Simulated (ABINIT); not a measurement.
# Run report: CoO, geometry relaxation (part 1 of 3)

CoO (Fm-3m, 2 atoms in the cell), computed with Kohn-Sham DFT of a periodic cell, PBEsol, JTH PAW PBE v2.0, spin-polarised (ABINIT 10.8.3).

The structure derives from an entry of the Crystallography Open Database.

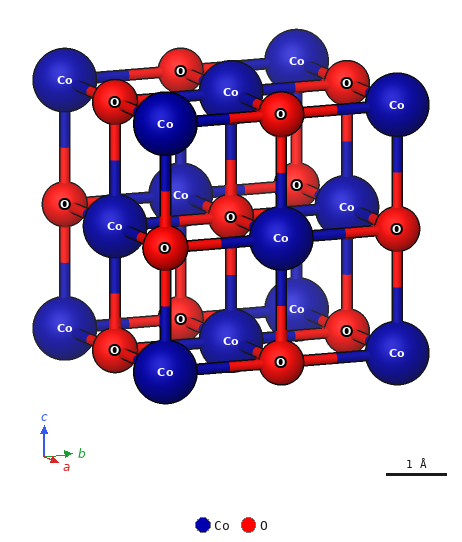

Figure 1. The input geometry (ball-and-stick view of the cell 4 times as large as that of the calculation, set on its symmetry axes, seen slightly off an axis). An atom can appear more than once, as a periodic image.

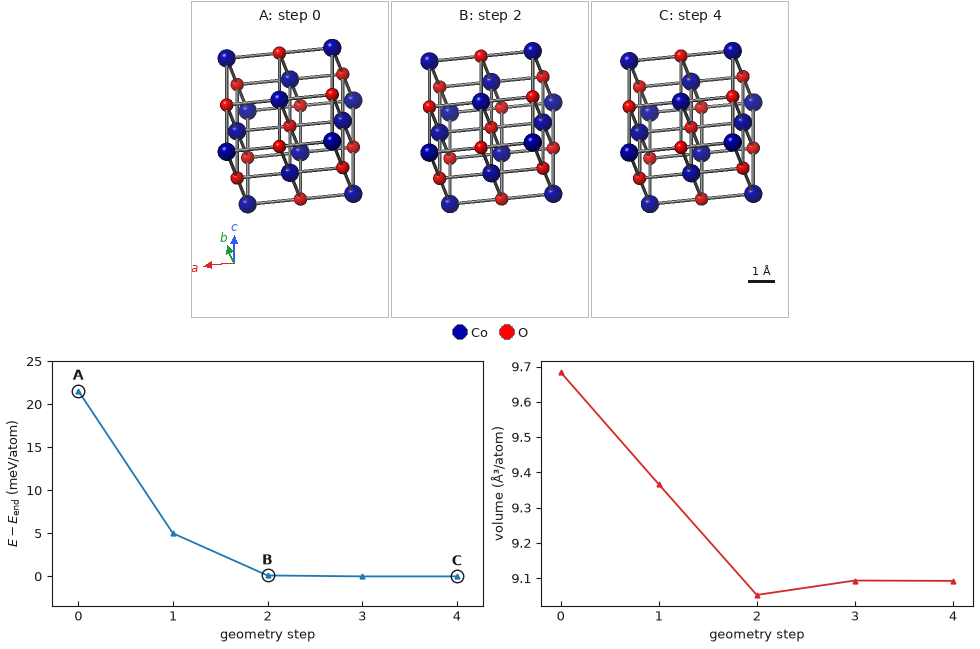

Figure 2. Frames of the relaxation (ball-and-stick view of the cell 4 times as large as that of the calculation, set on its symmetry axes, seen at an oblique angle) above the curves, on which the letters mark them (steps are counted from 0).

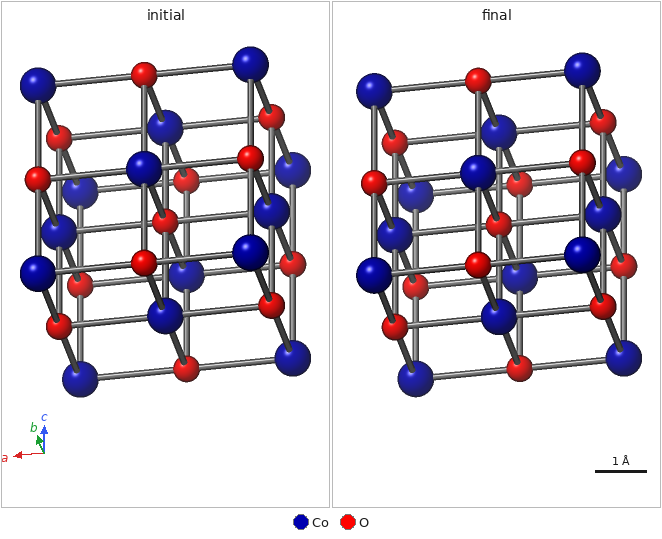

Figure 3. Before (left) and after (right) the relaxation, at one scale (ball-and-stick view of the cell 4 times as large as that of the calculation, set on its symmetry axes, seen at an oblique angle). After 4 geometry steps the energy has fallen by 21.6 meV per atom. All forces vanish by symmetry, so only the cell relaxes. No atom moves by more than 0.005 Å relative to the cell. The volume changes by −6.1 %, with a = b = c 4.263 → 4.174 Å (−2.1 %). Distances before and after: Co1–O2 2.131 → 2.087 Å. The space group stays Fm-3m (No. 225). (Atoms are counted from 1 in the order of the input.)

The input and output of the run follow.

Input file
```
pp_dirpath "./"
pseudos "Co.GGA_PBE-JTH.xml, O.GGA_PBE-JTH.xml"

acell 3.0143962082 3.0143962082 3.0143962082 Angstrom
rprim
     0.0000000000     0.7071067812     0.7071067812
     0.7071067812     0.0000000000     0.7071067812
     0.7071067812     0.7071067812     0.0000000000
ntypat 2
znucl 27 8
natom 2
typat 1 2
chkprim 0
chksymtnons 0
tolsym 1.0e-6
xred
            0.0            0.0            0.0
            1/2            1/2            1/2

ecut 26.0
pawecutdg 48.0
pawxcdev 0
ecutsm 0.5

kptopt 1
ngkpt 8 8 8
nshiftk 1
shiftk 0.0 0.0 0.0

ixc -116133

nband 16
occopt 3
tsmear 0.00183747

nsppol 2
spinat
     0.0000000000     0.0000000000     2.0000000000
     0.0000000000     0.0000000000     0.0000000000

nstep 80
tolvrs 1.0e-10

iomode 3
prteig 0
prtebands 0
prtwf 0
prtden 0

ionmov 2
optcell 2
ntime 50
tolmxf 2.0e-5
dilatmx 1.08
```

Launched with:
```bash
mpirun --bind-to none -np 4 abinit run.abi > log 2>&1
```

The program's output
```
.Version 10.8.3 of ABINIT
 Symmetries : space group Fm -3 m (#225); Bravais cF (face-center cubic)
================================================================================
 Values of the parameters that define the memory need of the present run
     intxc =       0    ionmov =       2      iscf =      17    lmnmax =      18
     lnmax =       6     mgfft =      30  mpssoang =       3    mqgrid =    3001
     natom =       2  nloc_mem =       2    nspden =       2   nspinor =       1
    nsppol =       2      nsym =      48    n1xccc =       1    ntypat =       2
    occopt =       3   xclevel =       2
       mpw =        1052          nfft =       27000          nkpt =          29
Pmy_natom=         1
 PAW method is used; the additional fine FFT grid is defined by:
   mgfftf=        40    nfftf =     64000
================================================================================
================================================================================

--------------------------------------------------------------------------------
------------- Echo of variables that govern the present computation ------------
--------------------------------------------------------------------------------
 -outvars: echo values of preprocessed input variables --------
            acell      5.6963832685E+00  5.6963832685E+00  5.6963832685E+00 Bohr
              amu      5.89332000E+01  1.59994000E+01
          chkprim           0
      chksymtnons           0
          dilatmx      1.08000000E+00
             ecut      2.60000000E+01 Hartree
           ecutsm      5.00000000E-01 Hartree
           ionmov           2
              ixc     -116133
         kptrlatt        8    0    0      0    8    0      0    0    8
          kptrlen      4.55710661E+01
            natom           2
            nband          16
            ngfft          30      30      30
          ngfftdg          40      40      40
             nkpt          29
           nspden           2
           nsppol           2
            nstep          80
             nsym          48
            ntime          50
           ntypat           2
           occopt           3
          optcell           2
        pawecutdg      4.80000000E+01 Hartree
         pawxcdev           0
           prtden           0
        prtebands           0
           prteig           0
            prtwf           0
            rprim      0.0000000000E+00  7.0710678120E-01  7.0710678120E-01
                       7.0710678120E-01  0.0000000000E+00  7.0710678120E-01
                       7.0710678120E-01  7.0710678120E-01  0.0000000000E+00
          spgroup         225
           spinat      0.0000000000E+00  0.0000000000E+00  2.0000000000E+00
                       0.0000000000E+00  0.0000000000E+00  0.0000000000E+00
           tolmxf      2.00000000E-05
           tolsym      1.00000000E-06
           tolvrs      1.00000000E-10
           tsmear      1.83747000E-03 Hartree
            typat      1  2
           useylm           1
           xangst      0.0000000000E+00  0.0000000000E+00  0.0000000000E+00
                       2.1315000000E+00  2.1315000000E+00  2.1315000000E+00
            xcart      0.0000000000E+00  0.0000000000E+00  0.0000000000E+00
                       4.0279512375E+00  4.0279512375E+00  4.0279512375E+00
             xred      0.0000000000E+00  0.0000000000E+00  0.0000000000E+00
                       5.0000000000E-01  5.0000000000E-01  5.0000000000E-01
            znucl       27.00000    8.00000

================================================================================

 chkinp: Checking input parameters for consistency.

================================================================================
== DATASET  1 ==================================================================

--- !DatasetInfo
iteration_state: {dtset: 1, }
dimensions: {natom: 2, nkpt: 29, mband: 16, nsppol: 2, nspinor: 1, nspden: 2, mpw: 1052, }
cutoff_energies: {ecut:  26.0, pawecutdg:  48.0, }
electrons: {nelect:   2.30000000E+01, charge:   0.00000000E+00, occopt:   3.00000000E+00, tsmear:   1.83747000E-03, }
meta: {optdriver: 0, ionmov: 2, optcell: 2, iscf: 17, paral_kgb: 0, }
...

 Real(R)+Recip(G) space primitive vectors, cartesian coordinates (Bohr,Bohr^-1):
 R(1)=  0.0000000  4.0279512  4.0279512  G(1)= -0.1241326  0.1241326  0.1241326
 R(2)=  4.0279512  0.0000000  4.0279512  G(2)=  0.1241326 -0.1241326  0.1241326
 R(3)=  4.0279512  4.0279512  0.0000000  G(3)=  0.1241326  0.1241326 -0.1241326
 Unit cell volume ucvol=  1.3070211E+02 bohr^3
 Angles (23,13,12)=  6.00000000E+01  6.00000000E+01  6.00000000E+01 degrees

 Coarse grid specifications (used for wave-functions):

 getcut: wavevector=  0.0000  0.0000  0.0000  ngfft=  30  30  30
         ecut(hartree)=     30.326   => boxcut(ratio)=   2.12681

 Fine grid specifications (used for densities):

 getcut: wavevector=  0.0000  0.0000  0.0000  ngfft=  40  40  40
         ecut(hartree)=     55.987   => boxcut(ratio)=   2.08474

--- Pseudopotential description ------------------------------------------------
- pspini: atom type   1  psp file is ./Co.GGA_PBE-JTH.xml
 Pseudopotential format is: paw10
 basis_size (lnmax)=  6 (lmn_size= 18), orbitals=   0   0   1   1   2   2
 Spheres core radius: rc_sph= 2.10903434
 Shapefunction is SIN type: shapef(r)=[sin(pi*r/rshp)/(pi*r/rshp)]**2
 Radius for shape functions =  1.60384542
 Compensation charge density is not taken into account in XC energy/potential

- pspini: atom type   2  psp file is ./O.GGA_PBE-JTH.xml
 Pseudopotential format is: paw10
 basis_size (lnmax)=  4 (lmn_size=  8), orbitals=   0   0   1   1
 Spheres core radius: rc_sph= 1.41465230
 Shapefunction is SIN type: shapef(r)=[sin(pi*r/rshp)/(pi*r/rshp)]**2
 Radius for shape functions =  1.20231231
 Compensation charge density is not taken into account in XC energy/potential

   4.53385745E+02                                ecore*ucvol(ha*bohr**3)
--------------------------------------------------------------------------------

================================================================================

=== [ionmov= 2] Broyden-Fletcher-Goldfarb-Shanno method (forces)
================================================================================

--- Iteration: ( 1/50) Internal Cycle: (1/1)
--------------------------------------------------------------------------------

---SELF-CONSISTENT-FIELD CONVERGENCE--------------------------------------------

--- !BeginCycle
iteration_state: {dtset: 1, itime: 1, icycle: 1, }
solver: {iscf: 17, nstep: 80, nline: 4, wfoptalg: 10, }
tolerances: {tolvrs: 1.00E-10, }
...

     iter   Etot(hartree)      deltaE(h)  residm     nres2   difmagsph maxmagsph
 ETOT  1  -159.14888959394    -1.591E+02 3.025E+01 1.055E+02 6.763E-01 6.763E-01
 ETOT  2  -162.40611319278    -3.257E+00 3.357E-01 1.003E+02 3.759E-02 7.139E-01
 ETOT  3  -162.39424995674     1.186E-02 2.076E-01 4.052E+01 1.051E+00 1.765E+00
 ETOT  4  -162.36200238967     3.225E-02 5.825E-02 6.569E+00 1.611E-01 1.604E+00
 ETOT  5  -162.36583887925    -3.836E-03 1.929E-02 2.542E+00 1.833E-01 1.787E+00
 ETOT  6  -162.36733397174    -1.495E-03 4.442E-03 3.394E+00 1.590E-01 1.946E+00
 ETOT  7  -162.37086596035    -3.532E-03 2.008E-03 4.396E+00 4.628E-01 2.409E+00
 ETOT  8  -162.37288024443    -2.014E-03 1.138E-03 2.817E+00 1.320E-01 2.541E+00
 ETOT  9  -162.37252012409     3.601E-04 2.742E-04 1.395E+00 1.184E-02 2.547E+00
 ETOT 10  -162.37195081924     5.693E-04 9.677E-05 8.162E-01 3.871E-02 2.509E+00
 ETOT 11  -162.37220363478    -2.528E-04 4.484E-04 9.122E-02 2.260E-02 2.529E+00
 ETOT 12  -162.37225971743    -5.608E-05 6.317E-05 3.736E-02 8.220E-03 2.537E+00
 ETOT 13  -162.37230951207    -4.979E-05 3.266E-05 4.287E-03 2.988E-02 2.567E+00
 ETOT 14  -162.37230367663     5.835E-06 5.527E-06 9.709E-03 1.364E-02 2.553E+00
 ETOT 15  -162.37231118694    -7.510E-06 5.279E-06 1.229E-03 1.294E-02 2.566E+00
 ETOT 16  -162.37231123272    -4.578E-08 1.490E-06 5.273E-04 1.582E-04 2.566E+00
 ETOT 17  -162.37231124232    -9.602E-09 2.987E-07 2.642E-04 5.328E-04 2.565E+00
 ETOT 18  -162.37231125580    -1.348E-08 1.249E-07 7.737E-05 5.965E-04 2.565E+00
 ETOT 19  -162.37231126754    -1.174E-08 8.777E-08 5.843E-07 8.348E-04 2.564E+00
 ETOT 20  -162.37231127057    -3.029E-09 4.124E-08 2.084E-07 4.893E-05 2.564E+00
 ETOT 21  -162.37231127046     1.072E-10 3.326E-08 3.553E-08 1.735E-05 2.564E+00
 ETOT 22  -162.37231127046    -2.274E-13 1.458E-08 8.016E-10 2.182E-05 2.564E+00
 ETOT 23  -162.37231127047    -5.940E-12 9.180E-09 1.424E-09 1.797E-06 2.564E+00
 ETOT 24  -162.37231127046     1.961E-12 4.078E-09 5.430E-11 1.358E-06 2.564E+00

 At SCF step   24       nres2   =  5.43E-11 < tolvrs=  1.00E-10 =>converged.

 Cartesian components of stress tensor (hartree/bohr^3)
  sigma(1 1)=  3.68165469E-04  sigma(3 2)=  0.00000000E+00
  sigma(2 2)=  3.68165469E-04  sigma(3 1)=  0.00000000E+00
  sigma(3 3)=  3.68165469E-04  sigma(2 1)=  0.00000000E+00

--- !ResultsGS
iteration_state: {dtset: 1, itime: 1, icycle: 1, }
comment   : Summary of ground state results
lattice_vectors:
- [  0.0000000,   4.0279512,   4.0279512, ]
- [  4.0279512,   0.0000000,   4.0279512, ]
- [  4.0279512,   4.0279512,   0.0000000, ]
lattice_lengths: [   5.69638,    5.69638,    5.69638, ]
lattice_angles: [ 60.000,  60.000,  60.000, ] # degrees, (23, 13, 12)
lattice_volume:   1.3070211E+02
convergence: {deltae:  1.961E-12, res2:  5.430E-11, residm:  4.078E-09, diffor: null, }
etotal    :  -1.62372311E+02
entropy   :   0.00000000E+00
fermie    :   3.77480865E-01
cartesian_stress_tensor: # hartree/bohr^3
- [  3.68165469E-04,   0.00000000E+00,   0.00000000E+00, ]
- [  0.00000000E+00,   3.68165469E-04,   0.00000000E+00, ]
- [  0.00000000E+00,   0.00000000E+00,   3.68165469E-04, ]
pressure_GPa:  -1.0832E+01
xred      :
- [  0.0000E+00,   0.0000E+00,   0.0000E+00, Co]
- [  5.0000E-01,   5.0000E-01,   5.0000E-01,  O]
cartesian_forces: # hartree/bohr
- [ -0.00000000E+00,  -0.00000000E+00,  -0.00000000E+00, ]
- [ -0.00000000E+00,  -0.00000000E+00,  -0.00000000E+00, ]
force_length_stats: {min:   0.00000000E+00, max:   0.00000000E+00, mean:   0.00000000E+00, }
...

 Integrated electronic and magnetization densities in atomic spheres:
 ------------------------------------------------------------------------------------------------------------
 Radius=ratsph(iatom), smearing ratsm=  0.0000. Diff(up-dn)=approximate z local magnetic moment.
    Atom    Radius    up_density   dn_density  Total(up+dn)  Diff(up-dn)
    1 Co   2.10903     8.912189     6.348180     15.260369     2.564009
    2  O   1.41465     2.390861     2.095421      4.486282     0.295440
 ------------------------------------------------------------------------------------------------------------
  Sum:                11.303050     8.443601     19.746651     2.859449
 Total magnetization (from the atomic spheres):                2.859449
 Total magnetization (exact up - dn):                          2.928632

---OUTPUT-----------------------------------------------------------------------
```
